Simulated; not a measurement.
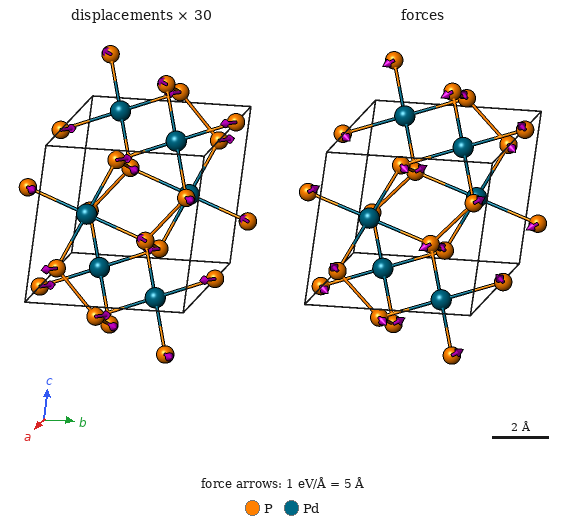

Left: crystalline P$_{2}$Pd (built on the database structure type) at its r2SCAN-relaxed geometry, with purple arrows for the displacements applied to it (without the part that the change of the cell carries along). Right: the displaced structure with the computed forces. Style: ball-and-stick. Shown: the conventional cell (2 times the calculation's cell), slightly off an axis. Lengths and directions refer to the drawn axes.

The calculation used an electronic-structure code, DFT, PBE, plane waves, PAW. (plane-wave cutoff 420 eV; k-point mesh 6 × 6 × 6; occupations fermi dirac; smearing width 0.02 eV; no spin polarisation)

> Where do the forces point?

The cell is strained by −4.0 % along [1 0 2] and +4.7 % across it (volume +5.2 %). The atoms and the free axis were relaxed with r2SCAN under that strain, and this is a single point on that geometry. Some distances before and after: P–Pd 2.347 → 2.375 to 2.419 Å, P–P 2.214 → 2.244 Å, P–P 2.229 → 2.248 Å. The space group stays C2/c (No. 15). It costs 32.4 meV per atom. The pressure goes from 1.9 to −3.9 GPa. The principal stresses (compression positive) are 1.5 GPa along [1 0 3], −3.1 GPa roughly along a, −10.0 GPa along b. The largest forces, 0.11 eV/Å, act on 4 P atoms of the calculation's cell. The band gap goes from 0.33 to 0.19 eV. The forces point largely across the displacements (cosine −0.19).

Of two timed runs behind this (PBE single point; inputs of 6 atoms), the shorter needed 4.5 s of wall time and the longer 4.7 s, on 4 threads of Arm Neoverse V2. Launch command: `dft run input.yaml --threads 4 --pin off --max-ram 4608MiB --backend cpu --events-out ev --progress --plain --runs-dir out`. The hosts were shared, and the program was a development build.
